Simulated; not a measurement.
```xyz
4
Lattice="3.0992 3.0992 6.1985 6.1985 3.0992 3.0992 3.0992 6.1985 3.0992" Properties=species:S:1:pos:R:3 pbc="T T T"
Tb    3.0992    3.0992    3.0992
Tb    9.2977    9.2977    9.2977
Sb    0.0000    0.0000    0.0000
Sb    6.1985    6.1985    6.1985
```

Space group Fm-3m; not the lowest SCF solution found, which lies 2 meV/atom lower; no Hubbard U on the f states.

All numbers below come from an electronic-structure code, DFT, PAW plane waves, PBE, spin-orbit.

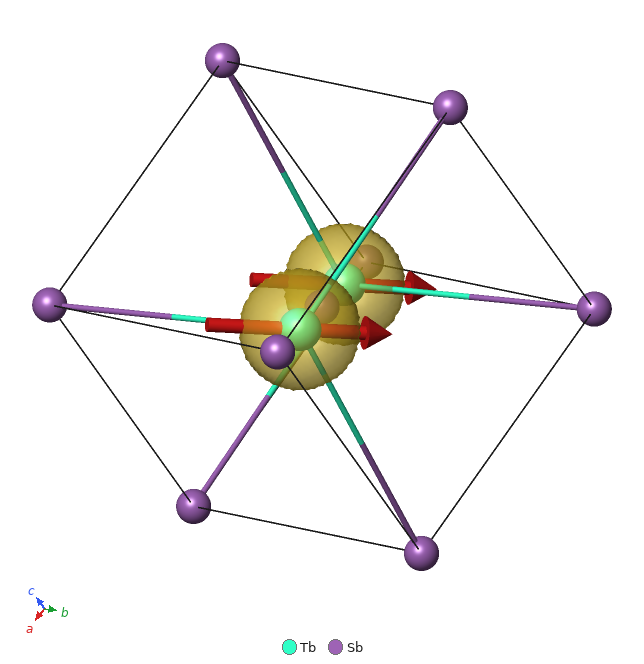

TbSb. Isosurface of the size of the magnetisation density at 1.5 e/Å³ (yellow), with the spin moments of the magnetic sites as arrows; seen slightly off an axis.

Core electrons are frozen (PAW), and the valence fields are smoothed inside the atomic spheres.

Describe the magnetic structure.

Spin moments: Tb 5.6 μB. All point the same way (ferromagnetic).

Time and hardware: the run behind this (4 atoms in its input) took 5.7 min on 2 threads of Intel Xeon 6975P-C (Granite Rapids), with a peak memory of 1.7 GiB. The host was shared, and the program was a development build.
